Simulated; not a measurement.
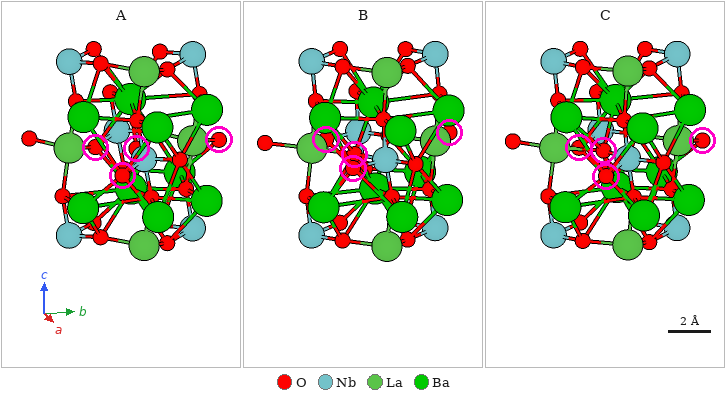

3 geometries from a converged minimum-energy path of a defect cell of composition Ba4La2Nb2O11 with an O vacancy (19 atoms in the cell), shuffled. Style: ball-and-stick. Shown: the atoms within 5.6 Å of the middle of the path, slightly off an axis. The atoms that move most are ringed. Bonds to atoms that aren't drawn are left out.

All numbers below come from DFT, PAW plane waves, PBE. Run with plane-wave cutoff 420 eV; k-point mesh 3 × 2 × 3; Gaussian smearing 0.1 eV; 3 movable images; climbing image; force threshold 0.1 eV/Å; iteration limit 40.

Which of them lies highest in energy?

A. In order along the path, whose images run from 0 to 4: B (image 0, 0.00 eV), C (image 1, +0.04 eV), A (image 2, +0.53 eV). An O atom travels furthest, 2.73 Å from end to end, roughly along +b, on a path that bends up to 0.36 Å away from the straight line. At the highest image its nearest neighbour (Nb) is 1.88 Å away, against 2.13 Å at the start, and the surrounding atoms stand up to 0.64 Å off the mean of their end positions.

Limits of the set-up: the periodic images lie only 6.1 Å apart, so the values are limited by the cell's size.

Cost: 15 min on 4 threads of Arm Neoverse V1, with other jobs on the host, peak memory 2.1 GiB.
